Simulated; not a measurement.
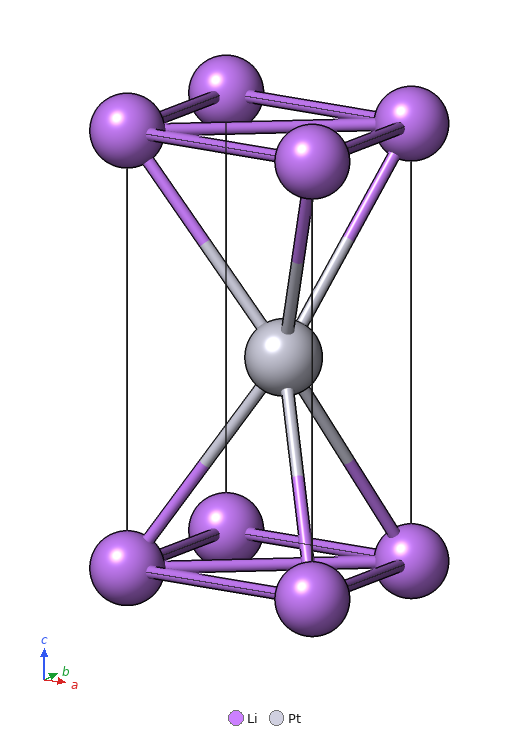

Crystal structure, ball-and-stick style, seen slightly off an axis. One conventional unit cell is framed, with atoms on its boundary repeated. Cell: a = 2.76 Å, b = 2.76 Å, c = 4.23 Å, α = 90.00°, β = 90.00°, γ = 120.00°.

The model was built from a structure as deposited in the Crystallography Open Database. Earlier steps of the study may have refined or changed the cell and positions. The program was used for an electronic-structure calculation on it.

Give a description of the structure.

The compound is LiPt. It is primitive hexagonal, space group P-6m2 (No. 187). Counting shared atoms by their share gives 1 Li, 1 Pt, or 2 atoms. Li is linked to six Li and six Pt in an anticuboctahedral arrangement (about 2.8 Å to Li, 2.6 Å to Pt). Each Pt atom is coordinated by six Li and six Pt in an anticuboctahedral arrangement (about 2.6 Å to Li, 2.8 Å to Pt). The bonds build a three-dimensional framework.

Electronic-structure method: DFT PBEsol, scalar-relativistic, plane waves, PAW. Parameters: a kinetic-energy cutoff of 420 eV, an 18×18×10 k-point mesh, Gaussian smearing of 0.1 eV, no spin polarisation.

What is the band gap, if any?

No gap: in this calculation bands cross the Fermi level.

How charged are the atoms, by the Bader scheme?

Li +0.84 e; Pt -0.84 e.

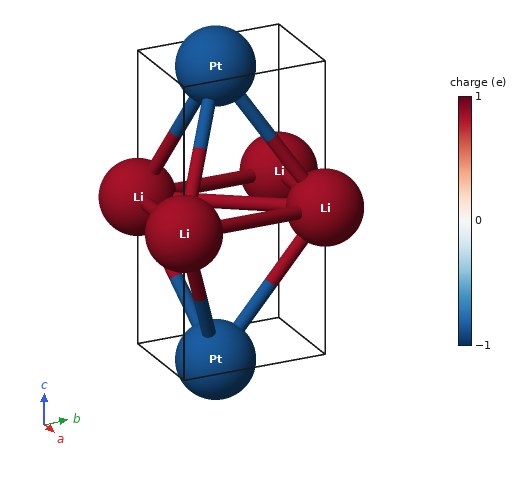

The atoms coloured by those charges. The run's cell of 2 atoms is drawn, so axes and origin can differ from the first picture.

Does the calculation find this structure at rest?

No. All forces vanish to within 0.01 eV/Å. The pressure is -4.7 GPa, so the cell would contract.

Run time: the PBEsol single point behind this (2 atoms in its input) needed 44 s on one thread (processor not recorded). Launch command: `dft run input.yaml --threads 1 --pin off --max-ram 2560MiB --backend cpu --events-out ev --progress --plain --runs-dir out`. The program was a development build.
